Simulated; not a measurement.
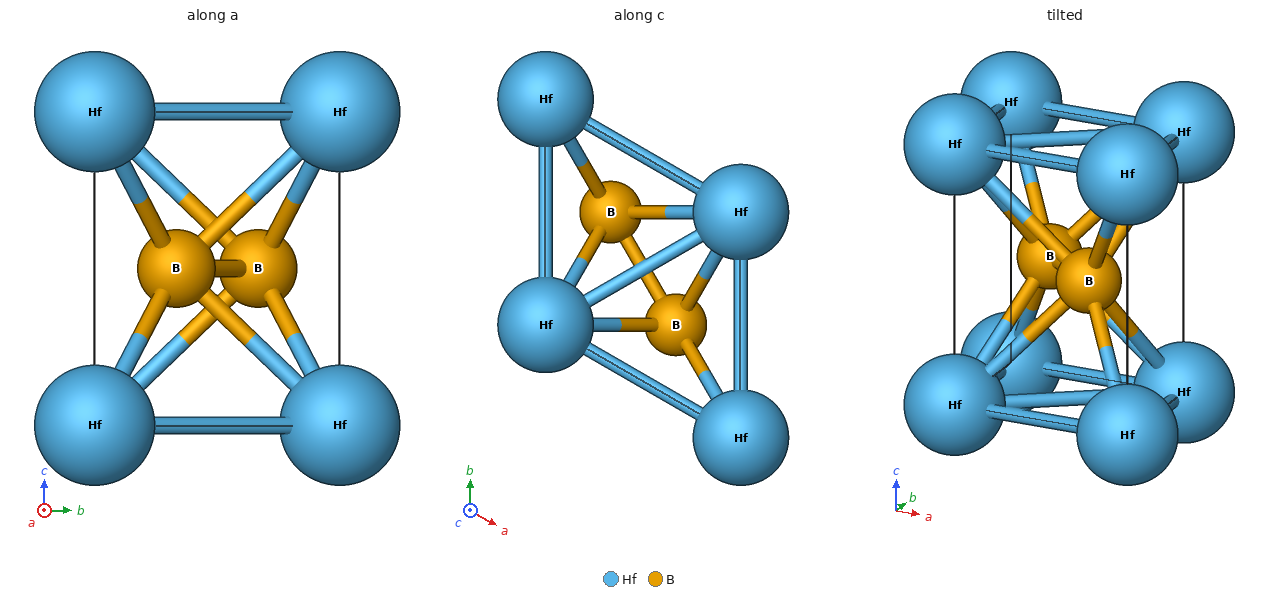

Ball-and-stick drawing of the structure, looking along the a axis, along the c axis and slightly off an axis. One conventional unit cell is outlined, and atoms on its boundary appear in each equivalent place.

Unit-cell dimensions: a = 3.15 Å, b = 3.15 Å, c = 3.49 Å, α = 90.00°, β = 90.00°, γ = 120.00°.

Contacts drawn as bonds: B–B up to 1.95 Å, B–Hf up to 3.17 Å, Hf–Hf up to 3.22 Å (cut-off distances).

### What is the formula unit?

HfB2. The cell holds 1 Hf, 2 B, counting shared atoms by their share.

### Which space group does it belong to?

P6/mmm (No. 191), with Hf on 1a and B on 2d.

### Which known structure type is this?

AlB₂ type.

### What kind of network do the bonds form?

The bonds build a three-dimensional framework.

The initial geometry was a structure as deposited in the Crystallography Open Database. Earlier steps of the study, as a rule a relaxation of our own, may have changed the cell and positions, so they can lie some per cent off the listed ones. It was set up as input for a calculation with the program.
